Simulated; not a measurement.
# Li: 5 runs along one coordinate

System: Li (2 atoms in the cell).
Method: DFT PBEsol, scalar-relativistic, plane waves, PAW, no spin polarisation.

The 5 runs differ only in the geometry, by a strain of the cell at fixed fractional positions. Against run 3, the strain is εzz = η. The structure derives from an entry of the Crystallography Open Database.

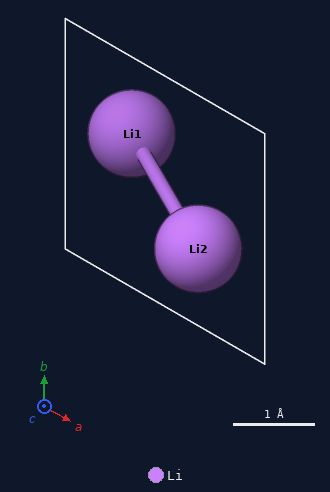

Figure 1. The structure of run 3 (ball-and-stick view of the cell of the calculation, along the c axis; atoms are numbered from 1 in the order of the input). An atom can appear more than once, as a periodic image.

## Input of run 3
```yaml
crystal:
  lattice:
    - [2.8621219795, 0.0, 0.0]
    - [-1.4310609897, 2.4786703429, 0.0]
    - [0.0, 0.0, 5.093]
  atoms:
    - { symbol: Li, position: [0.3333333333, 0.6666666667, 0.25] }
    - { symbol: Li, position: [0.6666666667, 0.3333333333, 0.75] }
basis:
  ecutwfc: 420
kpoints:
  mp_grid: { grid: [18, 18, 10] }
hamiltonian:
  xc: pbesol
scf:
  occupations: { method: gaussian, width: 0.15 }
output:
  forces: true
  stress: true
  eigenvalues: true
```

Command:
```bash
dft run input.yaml --threads 1 --pin off --max-ram 2560MiB --backend cpu --events-out ev --progress --plain --runs-dir out
```

Run 2 differs from it as follows:
```diff
-    - [0.0, 0.0, 5.093]
+    - [0.0, 0.0, 4.88928]
```

## Results, with one run withheld

```csv
run,strain parameter η (%),"free energy per atom, from the lowest run given (meV)",pressure (GPa)
1,−8.0000,16.42,3.69
2,−4.0000,?,?
3,0.0000,0.00,1.86
4,4.0000,4.33,1.18
5,8.0000,16.04,0.65
```

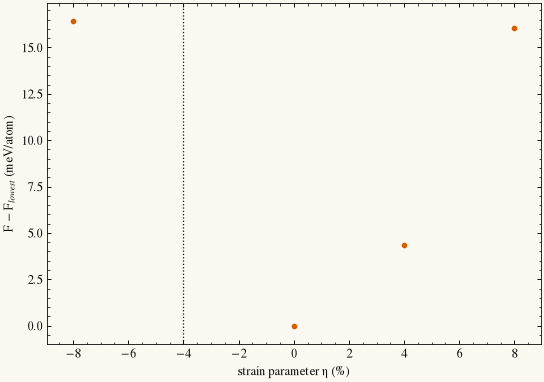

Figure 2. Free energy per atom of the runs given; the dotted line marks run 2.

Estimate the energy of run 2 from the others.

A quadratic polynomial in the coordinate, fitted to the 4 runs given, misses them by at most 0.21 meV per atom. With x = η − 1.0000, it reads F = 0.3948 + 0.48594 x + 0.25151 x² (meV per atom). At run 2 it gives 4.25 meV per atom, and the run itself gives 3.84. The fit has its minimum at η = 0.0340 %.

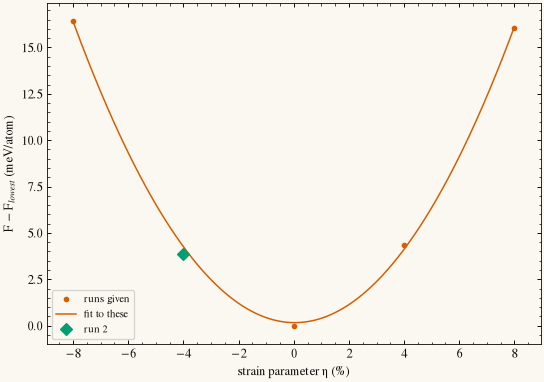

Figure 3. The fit and the withheld run.

## Output, shortened to warnings, some set-up lines, iterations and results (run 2)
```
Basis set: ecut = 420 eV, 701 PW (Γ), exchange–correlation on 40×40×72 points (8 copies of the dense FFT grid, shifted against one another)
Symmetry: 24 space group operations
k-points: 222 of 3240
Initial density: superposition of atomic densities (neutral atoms: chi_scale 0, normalization atom), corrected by the library's trained network
[...]
SCF iter   1: F=—  HF=-405.959170 eV  |F-HF|=—  |Δ(HF+E_count)|=         —  Δρ=1.64e-3  dr2=3.28e-4  ethr=1.77e-3  ⟨swp⟩=4.0  Hψ=10649  notcnv=0
SCF iter   2: F=—  HF=-405.958130 eV  |F-HF|=—  |Δ(HF+E_count)|=   1.04e-3  Δρ=7.52e-4  dr2=8.34e-5  ethr=5.46e-6  ⟨swp⟩=2.1  Hψ=3898  notcnv=0
SCF iter   3: F=—  HF=-405.957930 eV  |F-HF|=—  |Δ(HF+E_count)|=   2.00e-4  Δρ=5.62e-5  dr2=1.11e-6  ethr=1.39e-6  ⟨swp⟩=2.0  Hψ=2182  notcnv=0
SCF iter   4: F=-405.957925 eV  HF=-405.957925 eV  |F-HF|=2.05e-9  |Δ(HF+E_count)|=   4.44e-6  Δρ=2.68e-6  dr2=1.04e-9  ethr=1.85e-8  ⟨swp⟩=2.0  Hψ=2203  notcnv=0
SCF iter   5: F=-405.957925 eV  HF=-405.957925 eV  |F-HF|=5.68e-12  |Δ(HF+E_count)|=   1.58e-9  Δρ=1.64e-7  dr2=7.54e-12  ethr=1.73e-11  ⟨swp⟩=2.1  Hψ=2214  notcnv=0
SCF iter   6: F=-405.957925 eV  HF=-405.957925 eV  |F-HF|=5.68e-14  |Δ(HF+E_count)|=  5.91e-12  Δρ=1.74e-9  dr2=8.35e-16  ethr=1.00e-12  ⟨swp⟩=1.2  Hψ=4078  notcnv=0
SCF 1 converged in 6 iterations: F = -405.957925 eV  dr2 = 8.35e-16
SCF converged after 6 iterations
Free energy (F): -405.957925 eV
Harris-Foulkes:  -405.957925 eV  (|F-HF|=5.68e-14)
Internal energy: -405.947453 eV  (E = F + TS)
E sigma→0 (E₀):  -405.952689 eV
Entropy (-TS):   -0.010472 eV (-5.236 meV/atom)
Fermi energy:    1.539295 eV
--- Per-component energies (eV) ---
  E_band       = -176.227937
  E_kinetic    = 43.491830
  E_local      = -254.272358  (includes V_loc(G=0)·N_el)
  E_nonlocal   = -66.245974
  E_hartree    = 75.154825
  E_xc         = -20.307097
  E_vxc        = -26.312034  (∫ρ·V_xc dr)
  E_paw        = -39.206590  (= ΣΔE_a)
  E_vpaw       = -23.199097  (= ΣTr[D̂ρ^β])
  E_aug_tail   = 0.000045  (compensation charges beyond the density's cutoff)
  E_ewald      = -144.562134
  E_smearing   = -0.010472  (= −TS)
  E_closure    = 0.000000  (closes the sum)
  Σ components = -405.957925   (vs F -405.957925, Δ=0.00e0)
--- Forces (eV/Å), atoms counted from 1 ---
  atom   1  Li    -0.00000000     0.00000000    -0.00000000
  atom   2  Li     0.00000000     0.00000000     0.00000000
  max |Σ_I F_I| component: 4.63e-18 eV/Å
--- Stress (GPa, compression-positive) ---
        3.116483       0.000000      -0.000000
        0.000000       3.116483      -0.000000
       -0.000000      -0.000000       1.812349
  P = ⅓ Tr σ = 2.6818 GPa (26.818 kbar)
```

Run times: 5 timed runs behind this (PBEsol single point; inputs of 2 atoms) needed 3.2 to 3.6 s of wall time each (median 3.5 s), on one thread of Arm Neoverse V1. The hosts were shared, and the program was a development build.
